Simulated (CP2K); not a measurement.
**Geometry relaxation of BaTiO$_{3}$ (part 1 of 4)**

System: BaTiO$_{3}$ (Amm2, 5 atoms in the cell).
Method: DFT, PBE, Gaussian and plane waves, basis DZVP-MOLOPT-SR-GTH, GTH potentials (CP2K 2026.2).

The structure derives from an entry of the Crystallography Open Database. The geometry comes from this level: r2SCAN.

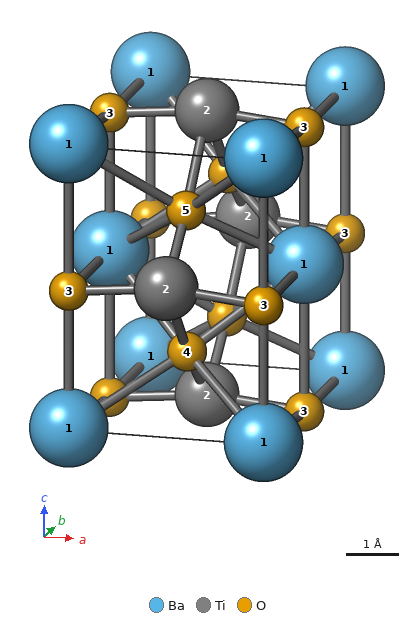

**Figure 1.** The input geometry (ball-and-stick view of the cell 2 times as large as that of the calculation, set on its symmetry axes, seen slightly off an axis; atoms are numbered from 1 in the order of the input).

Input
```
&GLOBAL
 PROJECT run
 RUN_TYPE CELL_OPT
 PRINT_LEVEL LOW
&END GLOBAL
&MOTION
 &CELL_OPT
  OPTIMIZER BFGS
  KEEP_SPACE_GROUP T
  KEEP_SYMMETRY F
  EXTERNAL_PRESSURE [bar] 0.0
  PRESSURE_TOLERANCE [bar] 300
  MAX_FORCE 3e-4
  MAX_ITER 30
 &END CELL_OPT
 &PRINT
  &CELL
  &END CELL
  &FORCES
  &END FORCES
  &STRESS
  &END STRESS
 &END PRINT
&END MOTION
&FORCE_EVAL
 METHOD QS
 STRESS_TENSOR ANALYTICAL
 &DFT
  BASIS_SET_FILE_NAME BASIS_MOLOPT
  POTENTIAL_FILE_NAME GTH_POTENTIALS
  &QS
   EXTRAPOLATION USE_GUESS
  &END QS
  &MGRID
   CUTOFF 400
   REL_CUTOFF 50
  &END MGRID
  &XC
   &XC_FUNCTIONAL PBE
   &END XC_FUNCTIONAL
  &END XC
  &KPOINTS
   SCHEME MONKHORST-PACK 5 5 5
   SYMMETRY F
   FULL_GRID F
  &END KPOINTS
  &SCF
   ADDED_MOS 11
   EPS_SCF 1e-6
   MAX_SCF 80
   &DIAGONALIZATION
   &END DIAGONALIZATION
   &MIXING
    METHOD BROYDEN_MIXING
    ALPHA 0.3
   &END MIXING
   &SMEAR
    METHOD FERMI_DIRAC
    ELECTRONIC_TEMPERATURE [K] 232
   &END SMEAR
   &PRINT
    &ITERATION_INFO
    &END ITERATION_INFO
   &END PRINT
  &END SCF
 &END DFT
 &SUBSYS
  &CELL
   A 3.96341439 0.00000000 0.00000000
   B -0.00000000 4.05312245 0.00000000
   C 0.00000000 0.02328441 4.05305557
  &END CELL
  &COORD
   SCALED
   Ba 0.00000000 0.00841230 0.00841230
   Ti 0.50000000 0.52396073 0.52396073
   O 0.00000000 0.49038843 0.49038843
   O 0.50000000 0.49397263 0.98014591
   O 0.50000000 0.98014591 0.49397263
  &END COORD
  &KIND Ba
   BASIS_SET DZVP-MOLOPT-SR-GTH
   POTENTIAL GTH-PBE
  &END KIND
  &KIND Ti
   BASIS_SET DZVP-MOLOPT-SR-GTH
   POTENTIAL GTH-PBE
  &END KIND
  &KIND O
   BASIS_SET DZVP-MOLOPT-SR-GTH
   POTENTIAL GTH-PBE
  &END KIND
 &END SUBSYS
 &PRINT
  &STRESS_TENSOR
  &END STRESS_TENSOR
  &FORCES
  &END FORCES
 &END PRINT
&END FORCE_EVAL
```

Command:
```bash
cp2k.psmp -i run.inp
```

Log
```
l8smlp

 CP2K| version string:                                       CP2K version 2026.2
 CP2K|            -lib tblite libvori libbqb
 CP2K| Input file name                                                   run.inp

 GLOBAL| Force Environment number                                              1
 GLOBAL| Cholesky decomposition library                                ScaLAPACK
 GLOBAL| Direct generalized diagonalization requested                          F
 GLOBAL| Matrix multiplication library                                 ScaLAPACK

 GENERATE|  Preliminary Number of Bonds generated:                             0
 GENERATE|  Achieved consistency in connectivity generation.

 *******************************************************************************
 *******************************************************************************
 **                                                                           **
 **     #####                         ##              ##                      **
 **    ##   ##            ##          ##              ##                      **
 **   ##     ##                       ##            ######                    **
 **   ##     ##  ##   ##  ##   #####  ##  ##   ####   ##    #####    #####    **
 **   ##     ##  ##   ##  ##  ##      ## ##   ##      ##   ##   ##  ##   ##   **
 **   ##  ## ##  ##   ##  ##  ##      ####     ###    ##   ######   ######    **
 **    ##  ###   ##   ##  ##  ##      ## ##      ##   ##   ##       ##        **
 **     #######   #####   ##   #####  ##  ##  ####    ##    #####   ##        **
 **           ##                                                    ##        **
 **                                                                           **
 **                                                ... make the atoms dance   **
 **                                                                           **
 **                      J. Chem. Phys. 152, 194103 (2020)                    **
 **                                                                           **
 *******************************************************************************

 TOTAL NUMBERS AND MAXIMUM NUMBERS

  Total number of            - Atomic kinds:                                   3
                             - Atoms:                                          5
                             - Shell sets:                                     5
                             - Shells:                                        29
                             - Primitive Cartesian functions:                 27
                             - Cartesian basis functions:                     88
                             - Spherical basis functions:                     79

  Maximum angular momentum of- Orbital basis functions:                        3
                             - Local part of the GTH pseudopotential:          2
                             - Non-local part of the GTH pseudopotential:      3

 SCF PARAMETERS         Density guess:                                    ATOMIC
                        --------------------------------------------------------
                        max_scf:                                              80
                        max_scf_history:                                       0
                        max_diis:                                              4
                        --------------------------------------------------------
                        eps_scf:                                        1.00E-06
                        eps_scf_history:                                0.00E+00
                        eps_diis:                                       1.00E-01
                        eps_eigval:                                     1.00E-05
                        --------------------------------------------------------
                        level_shift [a.u.]:                             0.000000
                        added MOs                                        11    0
                        --------------------------------------------------------
                        Mixing method:                            BROYDEN_MIXING
                                                charge density mixing in g-space
                        --------------------------------------------------------
                        Smear method:                                FERMI_DIRAC
                        Electronic temperature [K]:                        232.0
                        Electronic temperature [a.u.]:                  7.35E-04
                        Accuracy threshold:                             1.00E-10
                        --------------------------------------------------------
                        No outer SCF

 CELL_OPT| Pressure tolerance [bar]:                                       300.0
 CELL_OPT| Keep volume of cell:                                               NO
 CELL_OPT| Keep angles between the cell vectors:                              NO
 CELL_OPT| Keep cell symmetry:                                                NO
 CELL_OPT| Constraint:                                                      NONE

 BFGS| Use rational function optimization for step estimation:                NO
 BFGS| Use model Hessian for initial guess:                                   NO
 BFGS| Restart Hessian:                                                       NO
 BFGS| Trust radius:                                                       0.472

 -------------------------------------------------------------------------------
 ----                   SPACE GROUP SYMMETRY INFORMATION                    ----
 -------------------------------------------------------------------------------
 SPGR| SPACE GROUP NUMBER:                                                    38
 SPGR| INTERNATIONAL SYMBOL:                                                Amm2
 SPGR| POINT GROUP SYMBOL:                                                   mm2
 SPGR| SCHOENFLIES SYMBOL:                                                C2v^14
 SPGR| NUMBER OF SYMMETRY OPERATIONS:                                          4
 SPGR| NUMBER OF UNIQUE ROTATIONS:                                             4
 SPGR| NUMBER OF REDUCED SYMMETRY OPERATIONS:                                  4
 SPGR| NUMBER OF PARTICLES AND SYMMETRIZED PARTICLES:                  5       5
 SPGR| NUMBER OF ATOMS AND SYMMETRIZED ATOMS:                          5       5
 SPGR| NUMBER OF SHELLS AND SYMMETRIZED SHELLS:                        0       0

 *******************************************************************************
 ***                     STARTING   CELL   OPTIMIZATION                      ***
 ***                                   BFGS                                  ***
 *******************************************************************************

 CELL| Volume [angstrom^3]:                                            65.109111
 CELL| Vector a [angstrom]:       3.963     0.000     0.000   |a| =     3.963414
 CELL| Vector b [angstrom]:      -0.000     4.053     0.000   |b| =     4.053122
 CELL| Vector c [angstrom]:       0.000     0.023     4.053   |c| =     4.053122
 CELL| Angle (b,c), alpha [degree]:                                    89.670845
 CELL| Angle (a,c), beta  [degree]:                                    90.000000
 CELL| Angle (a,b), gamma [degree]:                                    90.000000
 CELL| Numerically orthorhombic:                                              NO
 CELL| Periodicity                                                           XYZ

 Extrapolation method: initial_guess

 Number of electrons:                                                         40
 Number of occupied orbitals:                                                 20
 Number of molecular orbitals:                                                31

 Number of orbital functions:                                                 79
 Number of independent orbital functions:                                     79

 SCF WAVEFUNCTION OPTIMIZATION

  ------------------------------------------------------------------------------
     1 NoMix/Diag. 0.30E+00    1.2     1.96118667      -132.7763217085 -1.33E+02
     2 Broy./Diag. 0.30E+00    1.6     0.36913517      -129.5214989199  3.25E+00
     3 Broy./Diag. 0.30E+00    1.6     0.03406103      -132.1618980142 -2.64E+00
     4 Broy./Diag. 0.30E+00    1.6     0.03630097      -132.1854603853 -2.36E-02
     5 Broy./Diag. 0.30E+00    1.6     0.01948199      -132.2073307921 -2.19E-02
     6 Broy./Diag. 0.30E+00    1.6     0.00975019      -132.1277038543  7.96E-02
     7 Broy./Diag. 0.30E+00    1.6     0.00301074      -132.1073564206  2.03E-02
     8 Broy./Diag. 0.30E+00    1.6     0.00065284      -132.1168630271 -9.51E-03
     9 Broy./Diag. 0.30E+00    1.6     0.00029586      -132.1224295628 -5.57E-03
    10 Broy./Diag. 0.30E+00    1.6     0.00006519      -132.1244310480 -2.00E-03
    11 Broy./Diag. 0.30E+00    1.6     0.00004860      -132.1249201009 -4.89E-04
    12 Broy./Diag. 0.30E+00    1.6     0.00003739      -132.1247564622  1.64E-04
    13 Broy./Diag. 0.30E+00    1.6     0.00000948      -132.1245840651  1.72E-04
    14 Broy./Diag. 0.30E+00    1.6     0.00000326      -132.1245777216  6.34E-06
    15 Broy./Diag. 0.30E+00    1.6     0.00000198      -132.1245872583 -9.54E-06
    16 Broy./Diag. 0.30E+00    1.6     0.00000038      -132.1245935895 -6.33E-06

  *** SCF run converged in    16 steps ***

  Electronic density on regular grids:        -39.9999999935        0.0000000065
  Core density on regular grids:               39.9999999978       -0.0000000022
  Total charge density on r-space grids:        0.0000000043
  Total charge density g-space grids:           0.0000000043

  Overlap energy of the core charge distribution:               0.00000000000039
  Self energy of the core charge distribution:               -283.71747647941447
  Core Hamiltonian energy:                                     72.86856286754447
  Hartree energy:                                             100.50015275256145
  Exchange-correlation energy:                                -21.77583273018001
  Electronic entropic energy:                                  -0.00000000000000
  Fermi energy:                                                 0.33520926476896

  Total energy:                                              -132.12459358948814
  Total energy (extrapolated to T->0):                       -132.12459358948814

 ENERGY| Total FORCE_EVAL ( QS ) energy [hartree]           -132.124587011795114

 FORCES| Atomic forces [hartree/bohr]
 FORCES|   Atom     x               y               z               |f|
 FORCES|      1  1.72914549E-15 -5.80294195E-04 -5.76968545E-04   8.18311710E-04
 FORCES|      2 -5.55779155E-14 -6.19248836E-04 -6.15720976E-04   8.73259092E-04
 FORCES|      3 -3.75474565E-15 -7.02836002E-04 -6.98776423E-04   9.91093807E-04
 FORCES|      4 -1.17205777E-14  1.85839122E-03  2.67687167E-03   3.25872058E-03
 FORCES|      5 -7.92288175E-15  2.68749007E-03  1.84295318E-03   3.25869288E-03
 FORCES| Sum    -7.72469752E-14  2.64350226E-03  2.62835890E-03
 FORCES| Total atomic force                                       3.72778415E-03

 STRESS| Analytical stress tensor [bar]
 STRESS|                        x                   y                   z
 STRESS|      x        5.16920321994E+04  -7.59264059816E-09   1.03550191237E-09
 STRESS|      y       -7.59264059816E-09   5.15925091795E+04  -4.91266145807E+02
 STRESS|      z        1.03550191237E-09  -4.91266145807E+02   5.15981303310E+04
 STRESS| 1/3 Trace                                             5.16275572366E+04
 STRESS| Determinant                                           1.37595695180E+14

 STRESS| Eigenvectors and eigenvalues of the analytical stress tensor [bar]
 STRESS|                        1                   2                   3
 STRESS| Eigenvalues   5.11040455697E+04   5.16920321994E+04   5.20865939408E+04
 STRESS|      x          -0.000000000235      1.000000000000     -0.000000000345
 STRESS|      y           0.709126572703     -0.000000000076     -0.705081203753
 STRESS|      z           0.705081203753      0.000000000410      0.709126572703

 SPGR STRESS| Symmetrized stress tensor [GPa]
 SPGR STRESS|                        x                   y                   z
 SPGR STRESS|      x        5.16920321994E+00   1.69988417079E-29   1.99426515349E-29
 SPGR STRESS|      y        1.69988417079E-29   5.15924974440E+00  -4.91266078388E-02
 SPGR STRESS|      z        1.99426515349E-29  -4.91266078388E-02   5.15981420665E+00
 SPGR STRESS| 1/3 Trace                                             5.16275572366E+00
 SPGR STRESS| Determinant                                           1.37595695180E+02

 SPGR STRESS| Eigenvectors and eigenvalues of the symmetrized stress tensor [GPa]
 SPGR STRESS|                        1                   2                   3
 SPGR STRESS| Eigenvalues   5.11040455699E+00   5.16920321994E+00   5.20865939406E+00
 SPGR STRESS|      x           0.000000000000      1.000000000000      0.000000000000
 SPGR STRESS|      y           0.709134994220      0.000000000000     -0.705072733817
 SPGR STRESS|      z           0.705072733817     -0.000000000000      0.709134994220

 OPT| **************************************************************************
 OPT| Step number                                                              0
 OPT| Optimization method                                                   BFGS
 OPT| Total energy [hartree]                                     -132.1245870118
 OPT| Internal pressure [bar]                                   51627.5572366365
 OPT| Used time [s]                                                       29.862
 OPT| **************************************************************************
 OPT| Estimated peak process memory [MiB]                                    372

 --------------------------
 OPTIMIZATION STEP:      1
 --------------------------

 CELL| Volume [angstrom^3]:                                            65.370102
 CELL| Vector a [angstrom]:       3.969     0.000     0.000   |a| =     3.968869
 CELL| Vector b [angstrom]:       0.000     4.058     0.000   |b| =     4.058446
 CELL| Vector c [angstrom]:       0.000     0.023     4.058   |c| =     4.058446
 CELL| Angle (b,c), alpha [degree]:                                    89.671992
 CELL| Angle (a,c), beta  [degree]:                                    90.000000
 CELL| Angle (a,b), gamma [degree]:                                    90.000000
 CELL| Numerically orthorhombic:                                              NO
 CELL| Periodicity                                                           XYZ

 Extrapolation method: initial_guess

 Number of electrons:                                                         40
 Number of occupied orbitals:                                                 20
 Number of molecular orbitals:                                                31

 Number of orbital functions:                                                 79
 Number of independent orbital functions:                                     79

 SCF WAVEFUNCTION OPTIMIZATION
```

Timing: the PBE relaxation behind this (5 atoms in its input) took 12 min of wall time on 2 threads of Arm Neoverse V1. The host was shared with other jobs, which can slow a run.
